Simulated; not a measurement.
## Run report: Cu, geometry relaxation (part 3 of 3)

Continued. System: Cu (defect cell, 28 atoms in the cell). Method: DFT LDA, scalar-relativistic, plane waves, PAW, no spin polarisation; cutoff 420 eV, 4×4×4 k-mesh, Gaussian smearing of 0.1 eV. The structure derives from a Materials Project entry. It belongs to a series of runs on one base structure; here: Cu interstitial, charge +0, atoms relaxed at the host's cell.

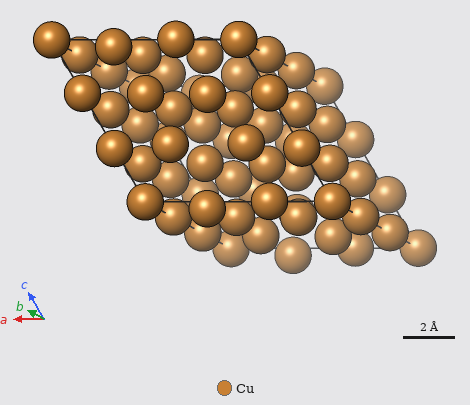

The geometry at step 4 of the log (spheres-only view of the cell of the calculation, seen at an oblique angle).

**Output, continued**
```
  k-point 35: bands = ["-93.2439", "-93.1249", "-93.1231", "-93.1217", "-93.1208", "-93.1197", "-93.1085", "-93.0287", "-93.0277", "-93.0256", ... 110 levels left out ..., "13.1810", "13.3186", "13.3193", "13.3246", "13.3963", "13.3963", "13.5123", "13.5916", "13.5918", "13.6306", "13.6309", "13.6886", "13.8381", "13.8388", "13.8530", "13.9995", "14.0566", "14.0585", "14.1197", "14.1199", "14.1892", "14.2642", "14.2939", "14.2944", "14.4079", "14.4085", "14.4324", "14.4330", "14.4497",
      "14.4694", "14.4935", "14.5794", "14.5806", "14.7065", "14.7068", "14.7105", "14.7108", "14.8412", "14.9287", "14.9586", "15.0214", "15.0215", "15.0887", "15.0890", "15.1094", "15.1278", "15.1541", "15.1546", "15.2226", "15.2226", "15.2488", "15.2492", "15.3386", "15.3908", "15.4025", "15.4279", "15.4287", "15.4915", "15.5006", "15.5215", "15.5216", "15.6002", "15.6053", "15.6058", "15.6330", "15.6339", "15.6949", "15.6953", "15.7508",
      "15.7514", "15.7841", "15.8045", "15.8488", "15.8608", "15.8614", "15.9038", "15.9050", "15.9703", "15.9705", "15.9958", "16.0427", "16.0428", "16.1335", "16.1652", "16.1713", "16.2175", "16.2180", "16.2623", "16.2769", "16.2784", "16.3919", "16.3926", "16.3977", "16.3990", "16.4188", "16.4525", "16.5206", "16.5502", "16.5561", "16.5569", "16.6315", "16.6319", "16.7292", "16.7295", "16.7646", "16.7649", "16.7820", "16.8129", "16.8665",
      "16.8674", "16.9121", "16.9125", "16.9248", "16.9255", "16.9344", "16.9388", "16.9707", "16.9712", "17.0024", "17.0607", "17.0623", "17.1157", "17.1163", "17.1981", "17.2000", "17.2289", "17.2293", "17.2578", "17.2579", "17.2791", "17.2792", "17.3119", "17.3648", "17.3650", "17.4012", "17.4420", "17.4548", "17.4551", "17.5331", "17.5340", "17.8777", "18.4866", "18.4968", "18.4975", "18.5914", "18.5921", "18.6782", "19.9946", "19.9963",
      "20.1649", "20.1655", "20.2181", "20.3713", "22.0980", "22.3982", "22.4004", "22.6974", "22.6993", "22.7048", "23.1571", "23.4661", "23.4680", "23.6164", "24.0790", "24.3843", "24.3850", "25.7501", "25.7534", "26.2236", "26.4643", "26.4657", "26.8269", "27.6840", "28.2292", "28.2309", "28.3530", "28.3549", "28.7748", "29.0029", "29.0043", "29.2287", "29.4334", "29.4348", "29.6037", "30.8407", "30.8426", "30.8888", "30.8911", "30.9969",
      "31.1555", "31.2796", "31.2815", "31.3618", "31.3626", "31.3927", "31.4569", "31.7059", "31.7070", "31.7194", "31.8365"]
--- Relaxed structure (7 steps of the walk, 7 accepted, 0 SCFs on fresh bases) ---
  F+E_penalty+E_count = -183555.02819640 eV   max|allowed force component| = 1.857e-2 eV/Å
  atoms:
    - { symbol: Cu, position: [0.6980953678541598, -0.03138822879267803, -0.03209016894950304] }
    - { symbol: Cu, position: [0.3339346940574031, 0.0010035122935250877, 0.00027653005711887266] }
    - { symbol: Cu, position: [-0.0022281362450935595, 0.0009043241642950722, 0.0002214375708831409] }
    - { symbol: Cu, position: [0.6970345028767837, 0.3639775598975148, -0.03088678891073446] }
    - { symbol: Cu, position: [0.301376959985861, 0.3652808313413384, -0.03197967350433553] }
    - { symbol: Cu, position: [-0.0005713976862211922, 0.33133673562022925, 0.0018296216752003713] }
    - { symbol: Cu, position: [0.6641483552023026, 0.6665448342144131, 0.0018435709231182096] }
    - { symbol: Cu, position: [0.3338706011790877, 0.664728985663442, 0.0003220597028307792] }
    - { symbol: Cu, position: [-0.00017515188596123332, 0.6670229137395773, 0.0021831441716466116] }
    - { symbol: Cu, position: [0.6980009398288326, -0.031505196281400666, 0.3643369690012015] }
    - { symbol: Cu, position: [0.30102495342925717, -0.032346920855657046, 0.36517675047060344] }
    - { symbol: Cu, position: [-0.00040938237775450803, 0.0032683644371885867, 0.32976612790543164] }
    - { symbol: Cu, position: [0.6657675993155041, 0.3327431513840276, 0.3321786383555437] }
    - { symbol: Cu, position: [0.30161607577778077, 0.36462278582227897, 0.3648274481827944] }
    - { symbol: Cu, position: [0.00207849534880139, 0.33275716719396803, 0.3321188731237876] }
    - { symbol: Cu, position: [0.6658346821949609, 0.6689355991349568, 0.3321211190110546] }
    - { symbol: Cu, position: [0.3361885159938716, 0.666460001177066, 0.3298531104504897] }
    - { symbol: Cu, position: [1.000002053584034, 0.6667615873122551, 0.33008774925279616] }
    - { symbol: Cu, position: [0.6637544417104281, 0.003048873962416432, 0.6660436492168793] }
    - { symbol: Cu, position: [0.33392923044710254, 0.0008904890222761752, 0.6640476285007085] }
    - { symbol: Cu, position: [-0.0003573720966070226, 0.0032358491321834437, 0.6663166176060813] }
    - { symbol: Cu, position: [0.665754504244649, 0.33282112909868145, 0.6683290840556028] }
    - { symbol: Cu, position: [0.33581729989788045, 0.3309432051931061, 0.6662756489033155] }
    - { symbol: Cu, position: [0.9993796358405795, 0.33125100517816675, 0.6666389208137375] }
    - { symbol: Cu, position: [0.6641255144812724, 0.6664780020906246, 0.6665902198343366] }
    - { symbol: Cu, position: [0.33610940156185276, 0.6666470035503774, 0.6664705615025838] }
    - { symbol: Cu, position: [0.000198280236913706, 0.6674824615179656, 0.6656568159544797] }
    - { symbol: Cu, position: [0.4985489580423178, 0.1658088519878613, 0.1671446457223473] }
```

**Trajectory as extended XYZ (Å, eV, eV/Å), 3 of the 7 frames kept, from step=1 to step=7**
```
28
Lattice="-5.2774 -5.2774 0.0000 0.0000 -5.2774 5.2774 -5.2774 0.0000 5.2774" Properties=species:S:1:pos:R:3:forces:R:3 step=1 energy=-183538.45697
Cu   -3.4899   -3.5591    0.0145    0.8472  -0.4682 -13.2223
Cu   -1.7591   -1.7591    0.0000    0.1181  -0.0664  -0.0088
Cu    0.0000    0.0000    0.0000   -0.2062  -0.0948  -0.1589
Cu   -3.5179   -5.2846    1.7107    0.7005 -10.6057  -0.0791
Cu   -1.6934   -3.5911    1.8397    7.6199  -0.0407  -0.3991
Cu    0.0000   -1.7591    1.7591   -0.0553  -0.0215  -0.0108
Cu   -3.5182   -7.0365    3.5182    0.0295  -0.0188   0.0264
Cu   -1.7591   -5.2774    3.5182   -0.0890  -0.1821   0.2624
Cu    0.0000   -3.5182    3.5182    0.2447   0.0222   0.2540
Cu   -5.1050   -3.5541    1.7875  -34.2674  -2.0472  -0.8532
Cu   -3.5256   -1.6984    1.7043    0.8281  14.3411  -0.4672
Cu   -1.7591    0.0000    1.7591    0.1371   0.1950  -0.0063
Cu   -5.2774   -5.2774    3.5182   -0.1192  -0.2590   0.1430
Cu   -3.6203   -3.4730    3.4262    0.8501  -0.6316  23.5501
Cu   -1.7591   -1.7591    3.5182   -0.0143   0.0143   0.0207
Cu   -5.2774   -7.0365    5.2774   -0.1260  -0.0536  -0.1098
Cu   -3.5182   -5.2774    5.2774    0.0354   0.2951  -0.2597
Cu   -7.0365   -8.7956    5.2774   -0.0240   0.0053   0.0129
Cu   -7.0365   -3.5182    3.5182    0.0924   0.0092  -0.1587
Cu   -5.2774   -1.7591    3.5182   -0.2776   0.3055   0.0784
Cu   -3.5182    0.0000    3.5182    0.0323  -0.0242  -0.0250
Cu   -7.0365   -5.2774    5.2774    0.2280  -0.1437  -0.1495
Cu   -5.2774   -3.5182    5.2774   -0.0402   0.0074   0.0503
Cu   -8.7956   -7.0365    5.2774    0.0373  -0.1551  -0.0832
Cu   -7.0365   -7.0365    7.0365    0.1390  -0.1867  -0.0068
Cu   -5.2774   -5.2774    7.0365    0.1037  -0.1049  -0.0187
Cu   -3.5182   -3.5182    7.0365    0.0124   0.0003  -0.0049
Cu   -3.5800   -3.4456    1.7892   23.1634  -0.0912  -8.3758
28
Lattice="-5.2774 -5.2774 0.0000 0.0000 -5.2774 5.2774 -5.2774 0.0000 5.2774" Properties=species:S:1:pos:R:3:forces:R:3 step=4 energy=-183555.02518
Cu   -3.5159   -3.5308   -0.3459   -0.0045   0.0079   0.0057
Cu   -1.7717   -1.7807    0.0152    0.0062   0.0073  -0.0069
Cu    0.0062   -0.0048    0.0021   -0.0006   0.0020   0.0034
Cu   -3.5137   -5.5251    1.7595   -0.0050  -0.0071  -0.0062
Cu   -1.4263   -3.5314    1.7561    0.0041   0.0016   0.0067
Cu    0.0111   -1.7491    1.7570    0.0057  -0.0051   0.0035
Cu   -3.5151   -7.0232    3.5088   -0.0035  -0.0005  -0.0040
Cu   -1.7551   -5.2847    3.5163    0.0009  -0.0042   0.0067
Cu   -0.0171   -3.5212    3.5315    0.0006  -0.0061  -0.0003
Cu   -5.6007   -3.5343    1.7636   -0.0054   0.0108  -0.0014
Cu   -3.5130   -1.3343    1.7628   -0.0145  -0.0221  -0.0050
Cu   -1.7150   -0.0175    1.7593    0.0130  -0.0084   0.0018
Cu   -5.2747   -5.2876    3.5197    0.0032   0.0098  -0.0064
Cu   -3.5093   -3.5389    3.8293   -0.0222   0.0281   0.0029
Cu   -1.7704   -1.7808    3.5041    0.0088   0.0096   0.0069
Cu   -5.2573   -7.0601    5.2953   -0.0067   0.0066  -0.0070
Cu   -3.5142   -5.2936    5.2378   -0.0048   0.0013  -0.0115
Cu   -7.0227   -8.8000    5.2669    0.0022  -0.0053  -0.0119
Cu   -7.0167   -3.5220    3.5314    0.0093  -0.0060   0.0049
Cu   -5.2587   -1.7796    3.5042   -0.0052  -0.0023   0.0018
Cu   -3.5154   -0.0238    3.5618   -0.0018   0.0012   0.0011
Cu   -7.0367   -5.2831    5.2803    0.0030  -0.0009  -0.0039
Cu   -5.2827   -3.5227    5.2591    0.0013  -0.0056   0.0048
Cu   -8.7921   -7.0352    5.2840   -0.0025   0.0038   0.0067
Cu   -7.0422   -7.0313    7.0361   -0.0026   0.0087   0.0011
Cu   -5.3170   -5.2985    7.0352    0.0003   0.0063   0.0013
Cu   -3.5190   -3.5536    7.0420    0.0064  -0.0110   0.0010
Cu   -3.5144   -3.3955    1.7361    0.0144  -0.0205   0.0039
28
Lattice="-5.2774 -5.2774 0.0000 0.0000 -5.2774 5.2774 -5.2774 0.0000 5.2774" Properties=species:S:1:pos:R:3:forces:R:3 step=7 energy=-183555.02820
Cu   -3.5147   -3.5184   -0.3350    0.0014  -0.0010   0.0139
Cu   -1.7637   -1.7676    0.0068   -0.0022  -0.0015   0.0024
Cu    0.0106    0.0070    0.0059    0.0009   0.0002   0.0001
Cu   -3.5155   -5.5993    1.7578    0.0018  -0.0146   0.0028
Cu   -1.4217   -3.5182    1.7589   -0.0136  -0.0001  -0.0021
Cu   -0.0066   -1.7456    1.7582   -0.0073   0.0036  -0.0010
Cu   -3.5147   -7.0225    3.5273    0.0006   0.0012   0.0059
Cu   -1.7637   -5.2700    3.5097   -0.0015   0.0018  -0.0029
Cu   -0.0106   -3.5192    3.5316   -0.0001   0.0030   0.0000
Cu   -5.6063   -3.5173    1.7565    0.0186  -0.0033   0.0007
Cu   -3.5158   -1.4179    1.7565    0.0039   0.0074   0.0022
Cu   -1.7381   -0.0151    1.7575   -0.0005   0.0018  -0.0013
Cu   -5.2665   -5.2695    3.5090    0.0004  -0.0015   0.0005
Cu   -3.5171   -3.5160    3.8496    0.0077  -0.0084  -0.0177
Cu   -1.7637   -1.7670    3.5088   -0.0033  -0.0022  -0.0025
Cu   -5.2666   -7.0441    5.2829    0.0027  -0.0017   0.0031
Cu   -3.5149   -5.2913    5.2579    0.0006  -0.0015   0.0011
Cu   -7.0194   -8.7961    5.2607   -0.0003   0.0026   0.0033
Cu   -7.0178   -3.5190    3.5310   -0.0027   0.0031  -0.0020
Cu   -5.2667   -1.7670    3.5091    0.0022   0.0007  -0.0013
Cu   -3.5145   -0.0152    3.5335   -0.0003  -0.0022   0.0039
Cu   -7.0404   -5.2698    5.2834   -0.0017   0.0007   0.0015
Cu   -5.2884   -3.5187    5.2627   -0.0008   0.0024  -0.0022
Cu   -8.7922   -7.0222    5.2662    0.0005   0.0025  -0.0082
Cu   -7.0227   -7.0221    7.0351    0.0060  -0.0002  -0.0005
Cu   -5.2910   -5.2919    7.0353   -0.0026  -0.0034  -0.0011
Cu   -3.5140   -3.5236    7.0354   -0.0021   0.0051  -0.0008
Cu   -3.5131   -3.5061    1.7571   -0.0082   0.0055   0.0024
```

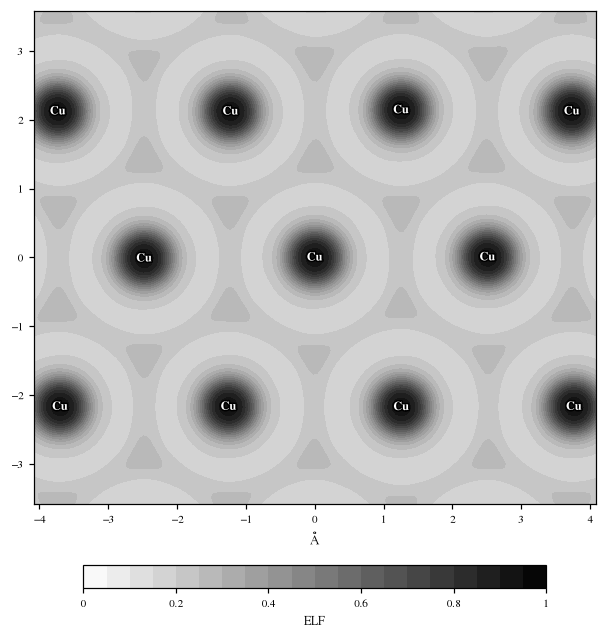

Electron localisation function on the (010) plane of the calculation cell. The plane passes through Cu nuclei. The strong features right at Cu lie inside the PAW spheres (semicore, d or f shells) and say nothing about bonding. The plotted fields are those of the smooth pseudo-waves, so they aren't physical inside the PAW spheres.

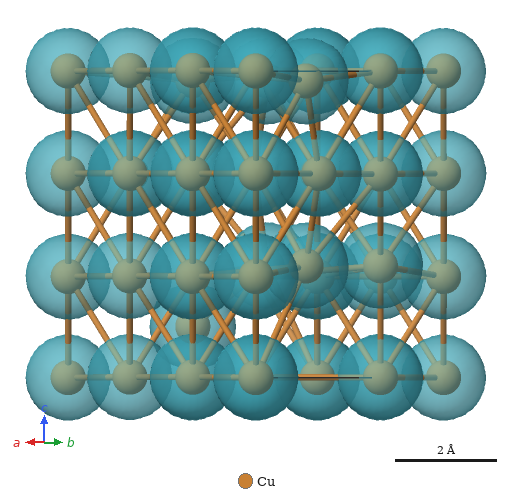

Isosurface of the valence pseudo-density at 0.8 e/Å³ (cyan), seen along [110]. Sticks mark near contacts. The outline is the calculation cell. At this value the density breaks into separate islands; it holds about 85 % of the electrons treated as valence (semicore included). It is pinched off along the Cu–Cu (2.09 Å) and Cu–Cu (2.26 Å) contacts. On the grid the lowest density along these lines, outside the cores, is 0.62 e/Å³ (Cu–Cu, 2.09 Å) and 0.46 e/Å³ (Cu–Cu, 2.26 Å).

The run was set up as follows.

**The input**
```yaml
crystal:
  lattice:
    - [-5.2773513497, -5.2773513497, 0.0]
    - [0.0, -5.2773513497, 5.2773513497]
    - [-5.2773513497, 0.0, 5.2773513497]
  atoms:
    - { symbol: Cu, position: [0.666473391, 0.0079406379, -0.0051842609] }
    - { symbol: Cu, position: [0.3333333333, 0.0, 0.0] }
    - { symbol: Cu, position: [0.0, 0.0, 0.0] }
    - { symbol: Cu, position: [0.6719084011, 0.3294585082, -0.0053000259] }
    - { symbol: Cu, position: [0.3263801653, 0.3541021682, -0.0055071293] }
    - { symbol: Cu, position: [0.0, 0.3333333333, 0.0] }
    - { symbol: Cu, position: [0.6666666667, 0.6666666667, 0.0] }
    - { symbol: Cu, position: [0.3333333333, 0.6666666667, 0.0] }
    - { symbol: Cu, position: [0.0, 0.6666666667, 0.0] }
    - { symbol: Cu, position: [0.6510539855, 0.022409533, 0.3162953244] }
    - { symbol: Cu, position: [0.3334669427, -0.0116452418, 0.3345884864] }
    - { symbol: Cu, position: [0.0, 0.0, 0.3333333333] }
    - { symbol: Cu, position: [0.6666666667, 0.3333333333, 0.3333333333] }
    - { symbol: Cu, position: [0.3474444696, 0.3106594603, 0.3385584381] }
    - { symbol: Cu, position: [0.0, 0.3333333333, 0.3333333333] }
    - { symbol: Cu, position: [0.6666666667, 0.6666666667, 0.3333333333] }
    - { symbol: Cu, position: [0.3333333333, 0.6666666667, 0.3333333333] }
    - { symbol: Cu, position: [1.0, 0.6666666667, 0.3333333333] }
    - { symbol: Cu, position: [0.6666666667, 0.0, 0.6666666667] }
    - { symbol: Cu, position: [0.3333333333, 0.0, 0.6666666667] }
    - { symbol: Cu, position: [0.0, 0.0, 0.6666666667] }
    - { symbol: Cu, position: [0.6666666667, 0.3333333333, 0.6666666667] }
    - { symbol: Cu, position: [0.3333333333, 0.3333333333, 0.6666666667] }
    - { symbol: Cu, position: [1.0, 0.3333333333, 0.6666666667] }
    - { symbol: Cu, position: [0.6666666667, 0.6666666667, 0.6666666667] }
    - { symbol: Cu, position: [0.3333333333, 0.6666666667, 0.6666666667] }
    - { symbol: Cu, position: [0.0, 0.6666666667, 0.6666666667] }
    - { symbol: Cu, position: [0.4961222676, 0.1567898123, 0.1822494777] }
basis:
  ecutwfc: 420
  xc_grid: 2
kpoints:
  mp_grid: { grid: [4, 4, 4], shift: [0.0, 0.0, 0.0] }
hamiltonian:
  xc: lda
scf:
  occupations: { method: gaussian, width: 0.1 }
output:
  forces: true
  stress: false
  eigenvalues: true
  write_density: true
  write_potential: true
  elf: true
  volumetric_format: npy
relax:
  adjacent_minimum: "off"
  f_tol: 0.025
  max_steps: 45
```

Launch command:
```bash
dft run input.yaml --threads 4 --pin off --max-ram 8192MiB --backend cpu --events-out ev --progress --plain --runs-dir out
```

**Summary**

| quantity | value |
| --- | --- |
| outcome | converged |
| electrons treated | 532 |
| free energy | −183555.0282 eV |
| Fermi energy | 18.945 eV |
| gap on the k-point mesh | none (metallic) |
| final volume | 293.95 Å³ |
| largest force (length of the vector) at the end | 0.021 eV/Å |
| hardware | 4 threads of Intel Xeon @ 2.70GHz, 189 GiB of memory available, shared host |
| wall time | 21 min (CPU time 83 min) |
| peak memory | 3.6 GiB |
